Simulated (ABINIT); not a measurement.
ZnPt: phonon calculation (part 2 of 2)

ZnPt (P4/mmm, 2 atoms in the cell); Kohn-Sham DFT of a periodic cell, PBEsol, PseudoDojo NC SR PBEsol v0.4.1 standard, no spin polarisation (ABINIT 10.8.3); cutoff 1034.03 eV, 12×12×10 k-mesh, Gaussian smearing of 0.2 eV. The structure derives from an entry of the Crystallography Open Database.

Geometry of the input (Å; fractional positions):
```
2.8640  0.0000  0.0000
0.0000  2.8640  0.0000
0.0000  0.0000  3.5100
Pt 0.0000  0.0000  0.0000
Zn 0.5000  0.5000  0.5000
```

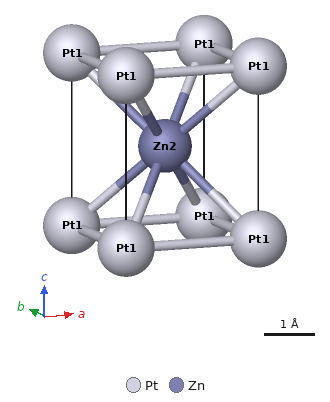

Fig. 1: The structure (ball-and-stick view of the cell of the calculation, seen slightly off an axis; atoms are numbered from 1 in the order of the input). An atom can appear more than once, as a periodic image.

## What the program printed, continued
```
--- !DatasetInfo
iteration_state: {dtset: 2, }
dimensions: {natom: 2, nkpt: 724, mband: 27, nsppol: 1, nspinor: 1, nspden: 1, mpw: 2206, }
cutoff_energies: {ecut:  38.0, pawecutdg:  -1.0, }
electrons: {nelect:   3.80000000E+01, charge:   0.00000000E+00, occopt:   7.00000000E+00, tsmear:   7.34986444E-03, }
meta: {optdriver: 1, rfphon: 1, }
...

 mkfilename : getwfk/=0, take file _WFK from output of DATASET   1.

 Real(R)+Recip(G) space primitive vectors, cartesian coordinates (Bohr,Bohr^-1):
 R(1)=  5.4121756  0.0000000  0.0000000  G(1)=  0.1847686  0.0000000  0.0000000
 R(2)=  0.0000000  5.4121756  0.0000000  G(2)=  0.0000000  0.1847686  0.0000000
 R(3)=  0.0000000  0.0000000  6.6329387  G(3)=  0.0000000  0.0000000  0.1507627
 Unit cell volume ucvol=  1.9428969E+02 bohr^3
 Angles (23,13,12)=  9.00000000E+01  9.00000000E+01  9.00000000E+01 degrees
 setup1 : take into account q-point for computing boxcut.

 getcut: wavevector=  0.0000  0.0000  0.0000  ngfft=  32  32  40
         ecut(hartree)=     38.000   => boxcut(ratio)=   2.13069
--------------------------------------------------------------------------------

 ==>  initialize data related to q vector <==

 The list of irreducible perturbations for this q vector is:
    1)    idir= 1    ipert=   1
    2)    idir= 3    ipert=   1
    3)    idir= 1    ipert=   2
    4)    idir= 3    ipert=   2

================================================================================

 The perturbation idir=   2  ipert=   1 is
 symmetric of a previously calculated perturbation.
 So, its SCF calculation is not needed.

 The perturbation idir=   2  ipert=   2 is
 symmetric of a previously calculated perturbation.
 So, its SCF calculation is not needed.

--------------------------------------------------------------------------------
 Perturbation wavevector (in red.coord.)   0.000000  0.000000  0.000000
 Perturbation : displacement of atom   1   along direction   1
 Found     4 symmetries that leave the perturbation invariant.
 symkpt : the number of k-points, thanks to the symmetries,
 is reduced to   294 .

--------------------------------------------------------------------------------

--------------------------------------------------------------------------------

 dfpt_looppert : total number of electrons, from k and k+q
  fully or partially occupied states are    3.800000E+01 and    3.800000E+01.
 Initialisation of the first-order wave-functions :
  ireadwf=   0

--- !BeginCycle
iteration_state: {dtset: 2, }
solver: {iscf: 7, nstep: 80, nline: 4, wfoptalg: 0, }
tolerances: {tolvrs: 1.00E-09, }
...

     iter   2DEtotal(Ha)        deltaE(Ha) residm    vres2
-ETOT  1   2.1928146972066     -3.604E+03 1.334E+01 2.278E+02
 ETOT  2   1.1677420603835     -1.025E+00 6.310E-01 8.700E+00
 ETOT  3   1.1631816583142     -4.560E-03 1.211E-02 2.926E-01
 ETOT  4   1.1630366997858     -1.450E-04 7.877E-03 5.414E-03
 ETOT  5   1.1630343838781     -2.316E-06 2.062E-04 1.059E-04
 ETOT  6   1.1630343405038     -4.337E-08 1.345E-04 2.244E-05
 ETOT  7   1.1630343374325     -3.071E-09 3.995E-06 1.451E-05
 ETOT  8   1.1630343315489     -5.884E-09 2.439E-06 8.304E-09
 ETOT  9   1.1630343314862     -6.276E-11 7.960E-08 5.366E-11

 At SCF step    9       vres2   =  5.37E-11 < tolvrs=  1.00E-09 =>converged.
================================================================================

 ----iterations are completed or convergence reached----

 Mean square residual over all n,k,spin=   12.698E-12; max=  79.601E-09

 2DEtotal=    0.1163034331E+01 Ha. Also 2DEtotal=    0.316477764114E+02 eV
    (2DErelax=   -3.6055164098E+03 Ha. 2DEnonrelax=    3.6066794442E+03 Ha)
    (  non-var. 2DEtotal :    1.1630339448E+00 Ha)

--------------------------------------------------------------------------------
 Perturbation wavevector (in red.coord.)   0.000000  0.000000  0.000000
 Perturbation : displacement of atom   1   along direction   3
 Found     8 symmetries that leave the perturbation invariant.
 symkpt : the number of k-points, thanks to the symmetries,
 is reduced to   168 .

--------------------------------------------------------------------------------

--------------------------------------------------------------------------------

 dfpt_looppert : total number of electrons, from k and k+q
  fully or partially occupied states are    3.800000E+01 and    3.800000E+01.
 Initialisation of the first-order wave-functions :
  ireadwf=   0

--- !BeginCycle
iteration_state: {dtset: 2, }
solver: {iscf: 7, nstep: 80, nline: 4, wfoptalg: 0, }
tolerances: {tolvrs: 1.00E-09, }
...

     iter   2DEtotal(Ha)        deltaE(Ha) residm    vres2
-ETOT  1   4.4481156499804     -5.645E+03 1.895E+01 6.039E+02
 ETOT  2   2.8670999106324     -1.581E+00 1.629E-01 1.077E+01
 ETOT  3   2.8601984231735     -6.901E-03 2.167E-03 7.195E-01
 ETOT  4   2.8599494951894     -2.489E-04 2.033E-04 2.584E-03
 ETOT  5   2.8599482827184     -1.212E-06 9.191E-06 8.678E-04
 ETOT  6   2.8599480462743     -2.364E-07 7.942E-07 2.810E-04
 ETOT  7   2.8599479343183     -1.120E-07 8.481E-08 4.910E-06
 ETOT  8   2.8599479322910     -2.027E-09 7.399E-09 4.800E-08
 ETOT  9   2.8599479322219     -6.912E-11 8.275E-10 6.109E-09
 ETOT 10   2.8599479323965      1.746E-10 7.486E-11 4.549E-11

 At SCF step   10       vres2   =  4.55E-11 < tolvrs=  1.00E-09 =>converged.
================================================================================

 ----iterations are completed or convergence reached----

 Mean square residual over all n,k,spin=   46.008E-15; max=  74.858E-12

 2DEtotal=    0.2859947932E+01 Ha. Also 2DEtotal=    0.778231478318E+02 eV
    (2DErelax=   -5.6468272863E+03 Ha. 2DEnonrelax=    5.6496872342E+03 Ha)
    (  non-var. 2DEtotal :    2.8599502347E+00 Ha)

--------------------------------------------------------------------------------
 Perturbation wavevector (in red.coord.)   0.000000  0.000000  0.000000
 Perturbation : displacement of atom   2   along direction   1
 Found     4 symmetries that leave the perturbation invariant.
 symkpt : the number of k-points, thanks to the symmetries,
 is reduced to   294 .

--------------------------------------------------------------------------------

--------------------------------------------------------------------------------

 dfpt_looppert : total number of electrons, from k and k+q
  fully or partially occupied states are    3.800000E+01 and    3.800000E+01.
 Initialisation of the first-order wave-functions :
  ireadwf=   0

--- !BeginCycle
iteration_state: {dtset: 2, }
solver: {iscf: 7, nstep: 80, nline: 4, wfoptalg: 0, }
tolerances: {tolvrs: 1.00E-09, }
...

     iter   2DEtotal(Ha)        deltaE(Ha) residm    vres2
-ETOT  1   5.7411540462114     -1.515E+04 1.985E+01 8.386E+01
 ETOT  2   1.1840965533308     -4.557E+00 1.734E-01 5.403E+01
 ETOT  3   1.1582303502771     -2.587E-02 6.760E-03 7.132E+00
 ETOT  4   1.1555726803460     -2.658E-03 4.933E-04 2.155E-02
 ETOT  5   1.1555553353726     -1.734E-05 2.548E-05 3.506E-03
 ETOT  6   1.1555543627098     -9.727E-07 2.429E-06 8.232E-04
 ETOT  7   1.1555540303695     -3.323E-07 3.678E-07 3.133E-05
 ETOT  8   1.1555540189172     -1.145E-08 3.080E-08 2.037E-06
 ETOT  9   1.1555540181969     -7.203E-10 5.444E-09 1.319E-07
 ETOT 10   1.1555540181314     -6.548E-11 6.252E-10 2.822E-10

 At SCF step   10       vres2   =  2.82E-10 < tolvrs=  1.00E-09 =>converged.
================================================================================

 ----iterations are completed or convergence reached----

 Mean square residual over all n,k,spin=   26.392E-14; max=  62.518E-11

 2DEtotal=    0.1155554018E+01 Ha. Also 2DEtotal=    0.314442267155E+02 eV
    (2DErelax=   -1.5158509453E+04 Ha. 2DEnonrelax=    1.5159665007E+04 Ha)
    (  non-var. 2DEtotal :    1.1555250726E+00 Ha)

--------------------------------------------------------------------------------
 Perturbation wavevector (in red.coord.)   0.000000  0.000000  0.000000
 Perturbation : displacement of atom   2   along direction   3
 Found     8 symmetries that leave the perturbation invariant.
 symkpt : the number of k-points, thanks to the symmetries,
 is reduced to   168 .

--------------------------------------------------------------------------------

--------------------------------------------------------------------------------

 dfpt_looppert : total number of electrons, from k and k+q
  fully or partially occupied states are    3.800000E+01 and    3.800000E+01.
 Initialisation of the first-order wave-functions :
  ireadwf=   0

--- !BeginCycle
iteration_state: {dtset: 2, }
solver: {iscf: 7, nstep: 80, nline: 4, wfoptalg: 0, }
tolerances: {tolvrs: 1.00E-09, }
...

     iter   2DEtotal(Ha)        deltaE(Ha) residm    vres2
-ETOT  1   9.4157508292989     -2.312E+04 2.223E+01 2.619E+02
 ETOT  2   2.9007654158155     -6.515E+00 2.299E-01 9.774E+01
 ETOT  3   2.8588018570987     -4.196E-02 2.824E-03 7.300E+00
 ETOT  4   2.8566567395061     -2.145E-03 2.178E-04 4.444E-02
 ETOT  5   2.8566379026703     -1.884E-05 2.045E-05 1.486E-02
 ETOT  6   2.8566342768787     -3.626E-06 1.395E-06 1.448E-03
 ETOT  7   2.8566337166154     -5.603E-07 2.751E-07 1.048E-04
 ETOT  8   2.8566336856999     -3.092E-08 1.579E-08 3.832E-06
 ETOT  9   2.8566336839827     -1.717E-09 3.465E-09 5.989E-07
 ETOT 10   2.8566336848777      8.949E-10 2.030E-10 1.692E-10

 At SCF step   10       vres2   =  1.69E-10 < tolvrs=  1.00E-09 =>converged.
================================================================================

 ----iterations are completed or convergence reached----

 Mean square residual over all n,k,spin=   22.195E-14; max=  20.295E-11

 2DEtotal=    0.2856633685E+01 Ha. Also 2DEtotal=    0.777329625626E+02 eV
    (2DErelax=   -2.3122800552E+04 Ha. 2DEnonrelax=    2.3125657185E+04 Ha)
    (  non-var. 2DEtotal :    2.8566050139E+00 Ha)

================================================================================

 ---- first-order wavefunction calculations are completed ----

 ==> Compute Derivative Database <==

  Dynamical matrix, in cartesian coordinates,
   if specified in the inputs, asr has been imposed
     j1       j2             matrix element
  dir pert dir pert     real part    imaginary part

   1    1   1    1         0.0396899097         0.0000000000
   1    1   1    2        -0.0396899097         0.0000000000

   2    1   2    1         0.0396899097         0.0000000000
   2    1   2    2        -0.0396899097         0.0000000000

   3    1   3    1         0.0649914034         0.0000000000
   3    1   3    2        -0.0649914034         0.0000000000

   1    2   1    1        -0.0396899224         0.0000000000
   1    2   1    2         0.0396899224         0.0000000000

   2    2   2    1        -0.0396899224         0.0000000000
   2    2   2    2         0.0396899224         0.0000000000

   3    2   3    1        -0.0649914403         0.0000000000
   3    2   3    2         0.0649914403         0.0000000000

  Phonon wavevector (reduced coordinates) :  0.00000  0.00000  0.00000
 Phonon energies in Hartree :
   0.000000E+00  0.000000E+00  0.000000E+00  6.667713E-04  6.667713E-04
   8.532274E-04
 Phonon frequencies in cm-1    :
   0.000000E+00  0.000000E+00  0.000000E+00  1.463394E+02  1.463394E+02
   1.872618E+02

== END DATASET(S) ==============================================================
================================================================================

 -outvars: echo values of variables after computation  --------
            acell      5.4121756209E+00  5.4121756209E+00  6.6329386974E+00 Bohr
           etotal1    -3.3951438234E+02
           etotal2     2.8566336849E+00
            fcart1    -0.0000000000E+00 -0.0000000000E+00 -0.0000000000E+00
                      -0.0000000000E+00 -0.0000000000E+00 -0.0000000000E+00
            fcart2     0.0000000000E+00  0.0000000000E+00  0.0000000000E+00
                       0.0000000000E+00  0.0000000000E+00  0.0000000000E+00
           strten1     2.4385012874E-04  2.4385012874E-04  2.3099966444E-04
                       0.0000000000E+00  0.0000000000E+00  0.0000000000E+00
           strten2     0.0000000000E+00  0.0000000000E+00  0.0000000000E+00
                       0.0000000000E+00  0.0000000000E+00  0.0000000000E+00
           xangst      0.0000000000E+00  0.0000000000E+00  0.0000000000E+00
                       1.4319999990E+00  1.4319999990E+00  1.7549999988E+00
             xred      0.0000000000E+00  0.0000000000E+00  0.0000000000E+00
                       5.0000000000E-01  5.0000000000E-01  5.0000000000E-01
 Calculation completed.
```

## File anaddb.abo
```
.Version 10.8.3 of ANADDB
================================================================================

 -outvars_anaddb: echo values of input variables ----------------------

 Miscellaneous information :
       eivec         1
         asr         2
      chneut         0
 First list of wavevector (reduced coord.) :
       nph1l         1
       qph1l
                     0.00000000E+00  0.00000000E+00  0.00000000E+00    1.000E+00

================================================================================

 read the DDB information and perform some checks

  ==== Info on the Cryst% object ====
 Real(R)+Recip(G) space primitive vectors, cartesian coordinates (Bohr,Bohr^-1):
 R(1)=  5.4121756  0.0000000  0.0000000  G(1)=  0.1847686  0.0000000  0.0000000
 R(2)=  0.0000000  5.4121756  0.0000000  G(2)=  0.0000000  0.1847686  0.0000000
 R(3)=  0.0000000  0.0000000  6.6329387  G(3)=  0.0000000  0.0000000  0.1507627
 Unit cell volume ucvol=  1.9428969E+02 bohr^3
 Angles (23,13,12)=  9.00000000E+01  9.00000000E+01  9.00000000E+01 degrees
 Time-reversal symmetry is present
 Reduced atomic positions [iatom, xred, symbol]:
    1)    0.0000000  0.0000000  0.0000000  Pt
    2)    0.5000000  0.5000000  0.5000000  Zn

 DDB file with 3 blocks has been read.

================================================================================

 Treat the first list of vectors

  Phonon wavevector (reduced coordinates) :  0.00000  0.00000  0.00000
 Phonon energies in Hartree :
   0.000000E+00  0.000000E+00  0.000000E+00  6.667713E-04  6.667713E-04
   8.532274E-04
 Phonon frequencies in cm-1    :
   0.000000E+00  0.000000E+00  0.000000E+00  1.463394E+02  1.463394E+02
   1.872618E+02

 Eigendisplacements
 (will be given, for each mode : in cartesian coordinates
   for each atom the real part of the displacement vector,
   then the imaginary part of the displacement vector - absolute values smaller than 1.0d-7 are set to zero)
  Mode number    1   Energy    0.000000E+00
 Attention : low frequency mode.
   (Could be unstable or acoustic mode)
   1  0.00000000E+00  0.00000000E+00  1.45124630E-03
      0.00000000E+00  0.00000000E+00  0.00000000E+00
   2  0.00000000E+00  0.00000000E+00  1.45124589E-03
      0.00000000E+00  0.00000000E+00  0.00000000E+00
  Mode number    2   Energy    0.000000E+00
 Attention : low frequency mode.
   (Could be unstable or acoustic mode)
   1  0.00000000E+00 -1.45124625E-03  0.00000000E+00
      0.00000000E+00  0.00000000E+00  0.00000000E+00
   2  0.00000000E+00 -1.45124602E-03  0.00000000E+00
      0.00000000E+00  0.00000000E+00  0.00000000E+00
  Mode number    3   Energy    0.000000E+00
 Attention : low frequency mode.
   (Could be unstable or acoustic mode)
   1  1.45124625E-03  0.00000000E+00  0.00000000E+00
      0.00000000E+00  0.00000000E+00  0.00000000E+00
   2  1.45124602E-03  0.00000000E+00  0.00000000E+00
      0.00000000E+00  0.00000000E+00  0.00000000E+00
  Mode number    4   Energy    6.667713E-04
   1  0.00000000E+00  8.40214819E-04  0.00000000E+00
      0.00000000E+00  0.00000000E+00  0.00000000E+00
   2  0.00000000E+00 -2.50663914E-03  0.00000000E+00
      0.00000000E+00  0.00000000E+00  0.00000000E+00
  Mode number    5   Energy    6.667713E-04
   1  8.40214819E-04  0.00000000E+00  0.00000000E+00
      0.00000000E+00  0.00000000E+00  0.00000000E+00
   2 -2.50663914E-03  0.00000000E+00  0.00000000E+00
      0.00000000E+00  0.00000000E+00  0.00000000E+00
  Mode number    6   Energy    8.532274E-04
   1  0.00000000E+00  0.00000000E+00  8.40214742E-04
      0.00000000E+00  0.00000000E+00  0.00000000E+00
   2  0.00000000E+00  0.00000000E+00 -2.50663922E-03
      0.00000000E+00  0.00000000E+00  0.00000000E+00

 Analysis of degeneracies and characters (maximum tolerance=1.00E-06 a.u.)
 For each vibration mode, or group of modes if degenerate,
 the characters are given for each symmetry operation (see the list in the log file).
 Symmetry characters of vibration mode #   1
       degenerate with vibration modes #   2 to    3
  3.0 -3.0 -1.0  1.0 -1.0  1.0 -1.0  1.0  1.0 -1.0 -1.0  1.0  1.0 -1.0 -1.0  1.0
 Symmetry characters of vibration mode #   4
        degenerate with vibration mode #   5
  2.0 -2.0  0.0 -0.0 -2.0  2.0 -0.0  0.0 -0.0  0.0 -0.0  0.0  0.0 -0.0  0.0 -0.0
 Symmetry characters of vibration mode #   6
  1.0 -1.0 -1.0  1.0  1.0 -1.0 -1.0  1.0  1.0 -1.0 -1.0  1.0  1.0 -1.0 -1.0  1.0

================================================================================

 anaddb : the run completed successfully.
```

## Results in brief

- outcome: converged
- space group (tolerance 0.01 Å): P4/mmm (123)
- electrons treated: 38
- free energy: −9238.6570 eV
- Fermi energy: 12.473 eV
- gap on the k-point mesh: none (metallic)
- pressure: −7.05 GPa
- largest force (length of the vector): under 0.001 eV/Å
- wall time: 7.4 min (CPU time 29 min)
- peak memory: 1.1 GiB

## Remarks

Spin–orbit coupling is left out, which matters for Pt. The cell is under a tension of 7.0 GPa at this level, so it is not at its volume of zero pressure.

Hardware: 4 MPI ranks of Arm Neoverse V2. The host was shared with other jobs.
